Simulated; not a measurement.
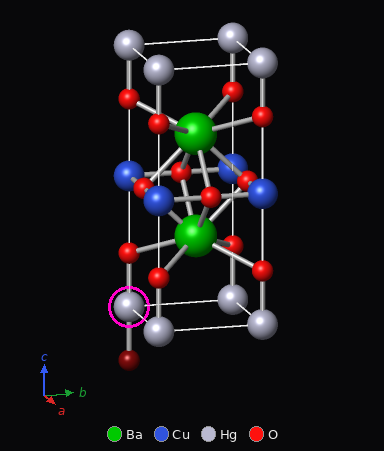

An orthographic ball-and-stick view of the structure, slightly off an axis. Atoms at the boundary of the conventional unit cell (the box) are drawn once for each face, edge or corner they touch. The neighbours of the ringed atom that lie outside the box are added in fainter colours.

The bonds drawn are Ba–O up to 3.59 Å, Cu–O up to 2.57 Å, Hg–O up to 2.57 Å (cut-off distances).

Read off the composition.

Answer. Ba₂CuHgO₄. The cell holds 2 Ba, 1 Cu, 1 Hg, 4 O, counting shared atoms by their share.

Which atom does the ring mark, and what are its neighbours?

Answer. It is the only mercury atom in the cell, bonded to two O in a linear arrangement.

State the space group and its number.

Answer. P4/mmm (No. 123), with Ba on 2h, Cu on 1b, Hg on 1a, O on 2g and O on 2e.

In how many dimensions do the bonds extend?

Answer. The bonds build a three-dimensional framework.

The structure comes from a structure listed in the Materials Project. Earlier steps of the study may have refined or changed the cell and positions. An electronic-structure calculation with the program was run on it.

The PBE single point behind this (8 atoms in its input) took 30 s (wall time) on 2 threads of Arm Neoverse V1, with a peak memory of 0.67 GiB. The command was `dft run input.yaml --threads 2 --pin off --max-ram 5120MiB --backend cpu --events-out ev --progress --plain --runs-dir out`. The host was shared, and the program was a development build.
